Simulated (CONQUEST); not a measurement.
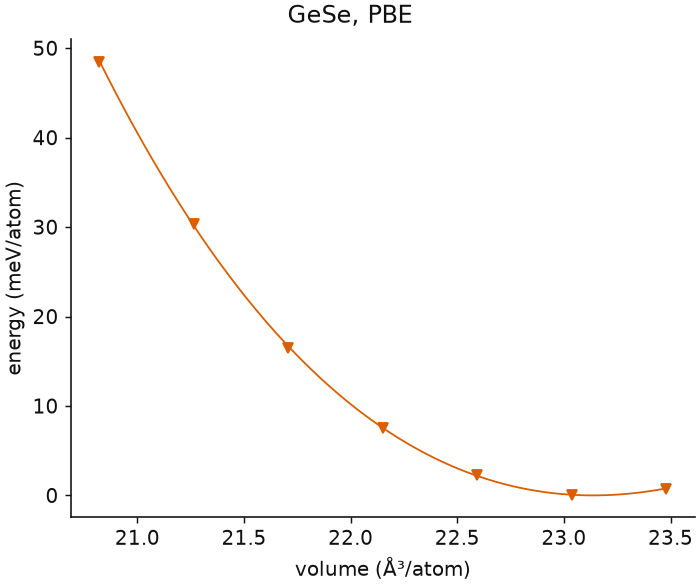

The plot gives the computed energy against volume for GeSe, space group Fm-3m (No. 225).

The given structure:
```yaml
crystal:
  lattice:
    - [3.97175, 0.00000, 0.00000]
    - [0.00000, 3.97175, 0.00000]
    - [0.00000, 0.00000, 5.61691]
  atoms:
    - { symbol: Se, position: [0.00000, 0.00000, 0.50000] }
    - { symbol: Se, position: [0.50000, 0.50000, 0.00000] }
    - { symbol: Ge, position: [0.00000, 0.00000, 0.00000] }
    - { symbol: Ge, position: [0.50000, 0.50000, 0.50000] }
```

Method: DFT in numerical atomic orbitals with pseudopotentials, no spin polarisation; energies at scaled volumes of the given cell, shape and fractions fixed, counted from the fit's minimum, third-order Birch-Murnaghan fit (CONQUEST 1.3). Level: PBE.

| setting | value |
| --- | --- |
| k mesh | 7×7×5 |
| occupations | Fermi–Dirac |
| smearing width | 0.05 eV |
| potentials | PseudoDojo NC PBE |
| program settings | basis DZP, grid points 40,40,60 |

This calculation gives: equilibrium volume 23.14 Å³/atom and bulk modulus 51.5 GPa.

Now Ge is replaced by Pb on all its sites, which gives PbSe in the same structure. The second calculation uses k mesh 6×6×5. How do these quantities change?

The equilibrium volume rises from 23.14 to 30.30 Å³/atom (+31 %) and the bulk modulus falls from 51.5 to 45.2 GPa (−12 %).

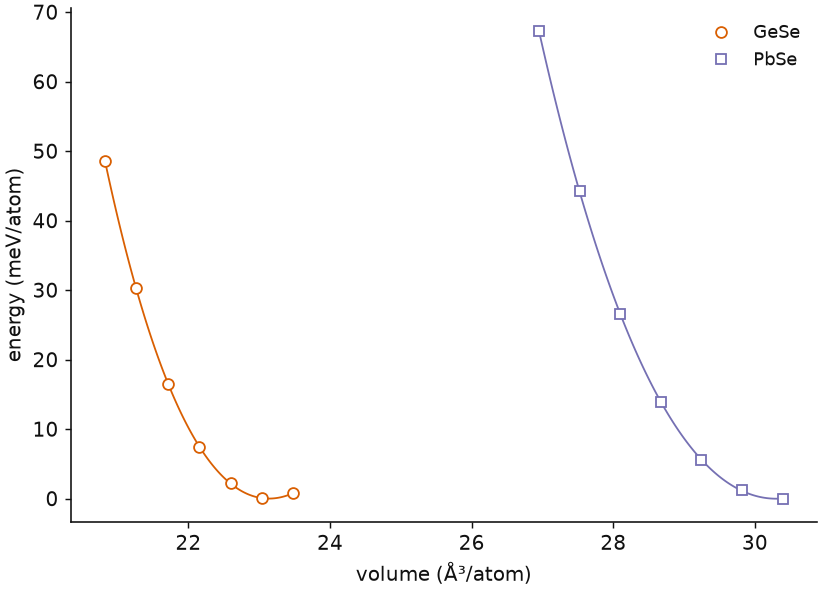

The two results together.

For PbSe, limits of the calculation: the fit and the printed pressures don't fully agree, or the minimum lies near the end of the range; spin-orbit coupling left out, heavy elements.

V0 and the bulk modulus come from third-order Birch–Murnaghan fits.

Of two timed runs behind this (PBE equation of state), the shorter took 5.2 min of wall time and the longer 5.7 min, on one thread of Intel Xeon 6975P-C (Granite Rapids) or Intel Xeon Platinum 8488C (Sapphire Rapids). The hosts were shared with other jobs.
